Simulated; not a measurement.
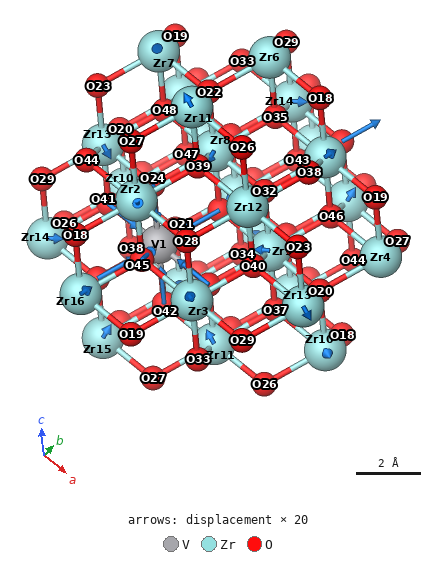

A relaxation of a defect cell of composition Zr$_{15}$VO$_{32}$. The starting structure is drawn; blue arrows show the displacements, 20 times their true length.

The picture is a ball-and-stick view of the atoms within 5.8 Å of the atom that moves most (axes of the cell of the calculation), seen slightly off an axis.

Case: V on a Zr site (a), charge +0, atoms relaxed at the host's cell.

The calculation used DFT PBE, scalar-relativistic, plane waves, PAW. Set-up: plane-wave cutoff 420 eV; k-point mesh 2 × 2 × 2; occupations gaussian; smearing width 0.01 eV; mesh shifted by (0.5, 0.5, 0.5); collinear spin; atoms relaxed in a fixed cell; force threshold 0.025 eV/Å; at most 45 steps.

Which element moves most?

Answer. Oxygen: up to 0.071 Å, against 0.027 Å for zirconium.

What happened in the run?

Answer. The largest moves, 0.071 Å, are those of O atoms. By element the largest moves are O 0.071 Å, Zr 0.027 Å. V stays in place. The cell doesn't change. Among the contacts that change: O–V 2.215 → 2.144 Å, O–Zr 2.215 → 2.241 Å, O–Zr 2.215 → 2.209 Å. The energy falls by 0.287 eV per cell of the calculation in 3 accepted moves (4 points after the start). Largest force component: 0.5 eV/Å at the start, 0.0072 eV/Å at the end. 1 step only repeated the SCF at the same geometry. Cost: 85 s on 4 threads of AMD EPYC 7R43 64-Core Processor (Zen 3) (shared host), peak memory 2.5 GiB.
